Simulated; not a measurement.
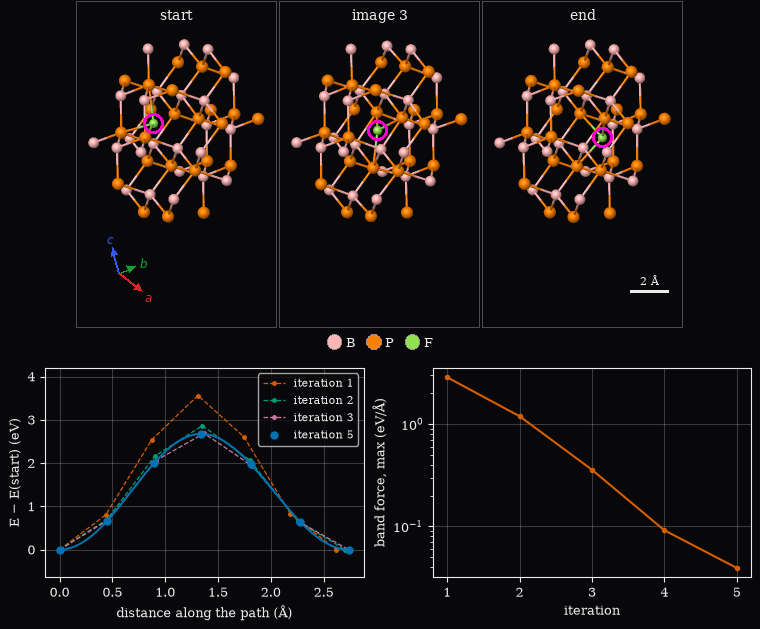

NEB run on a defect cell of composition B₁₆P₁₆F (cell charge −1) (33 atoms in the cell). Images are numbered from 0 (start) to 6 (end). The plot follows the band through its iterations. Style: ball-and-stick. Shown: the atoms within 4.9 Å of the middle of the path, slightly off an axis. The moving atom is ringed, with any periodic copies. Bonds to atoms that aren't drawn are left out.

Level of theory: DFT PBE, scalar-relativistic, plane waves, PAW. Run with plane-wave cutoff 420 eV; k-point mesh 2 × 2 × 2; Gaussian smearing 0.02 eV; 5 movable images; climbing image.

Judge this run.

The run is converged, with reservations. The band converged in 5 iterations. The largest component of the band force went from 2.9 to 0.039 eV/Å. The climbing image converged on the top of the path. Its curvatures weren't checked. The first iteration put the highest image at 3.56 eV. The two ends have the same energy, and the highest point, image 3, lies 2.68 eV above the start.

Limits of the set-up: the periodic images lie only 7.7 Å apart, so the values are limited by the cell's size; the cell is charged, on a uniform background, and energies carry no finite-size correction.

The run took 3.3 min on 4 threads of Arm Neoverse V2, with other jobs on the host, peak memory 1.9 GiB.
